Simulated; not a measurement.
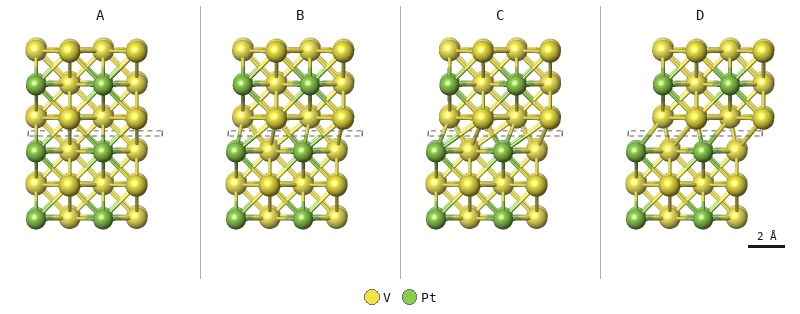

A scan of a crystal of V3Pt (Pm-3m) along one coordinate. The picture is a ball-and-stick view of the layers on both sides of the dashed plane, seen from the side, nearly along that plane.

Computed with an electronic-structure code, DFT PBE, scalar-relativistic, plane waves, PAW. Settings: plane-wave cutoff 420 eV; k-point mesh 12 × 12 × 4; occupations gaussian; smearing width 0.15 eV; no spin polarisation. Energies (free energies at the smearing named) are counted from the relaxed crystal.

> Which coordinate changes from frame to frame?

The crystal above a cut along the (1 0 0) plane of the conventional cell (between a plane of Pt/V below and one of V above, 1.92 Å apart) is slid rigidly by fractions of an in-plane lattice vector 3.83 Å long (a generalised stacking fault). In the frames the slip is 0.00 (A), 0.10 (B), 0.20 (C), 0.40 (D). One cut stands in each cell, which starts 11.5 Å high; nothing is relaxed, and the dashed outline marks the cut. Their energies are 0 mJ/m², 222 mJ/m², 989 mJ/m², 3690 mJ/m².

Cost: 4 of the runs behind this (PBE single point; inputs of 12 atoms) took 56 s to 3.1 min of wall time each, on 2 threads of Arm Neoverse V1. The hosts were shared, so the times are rough. The program was a development build.
